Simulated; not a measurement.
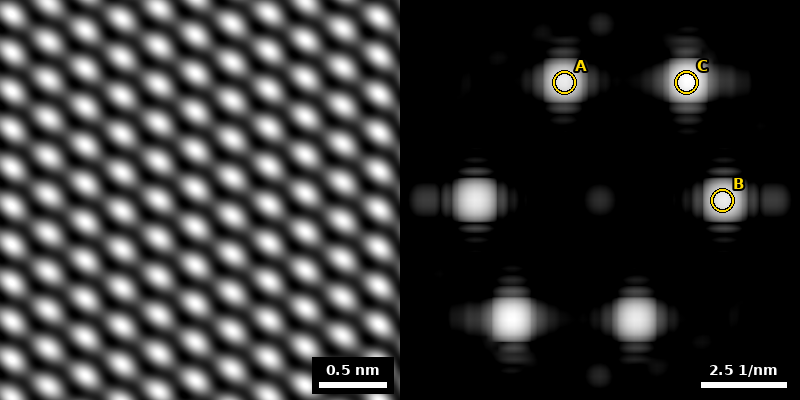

HRTEM-like image of CuO (Cc, No. 9) along [001]. Simulated in the weak-phase-object approximation with neutral-atom potentials: 300 kV, Cs = 1.00 mm, defocus −532 Å (negative is underfocus), defocus spread 30 Å, aperture 0.51 1/Å. Structure: a calculation's starting geometry.

The right panel is the modulus of the image's Fourier transform on a logarithmic scale.

a = 4.693 Å, b = 3.428 Å, c = 5.137 Å, α = 90.00°, β = 99.55°, γ = 90.00°

**Index the marked spots and give their plane spacings (the zone axis points at the viewer; indices equivalent by symmetry, or all signs reversed, are as good).**

A: (-1 -1 0), d = 2.75 Å; B: (-1 1 0), d = 2.75 Å; C: (-2 0 0), d = 2.31 Å. A and B enclose 107°, and every spot obeys the zone law hu + kv + lw = 0 for [001].

The run behind this (4 atoms in its input) took 3 s of wall time on 2 threads of Arm Neoverse V2, with a peak memory of 0.32 GiB. The host was shared, so the time is rough. The program was a development build.
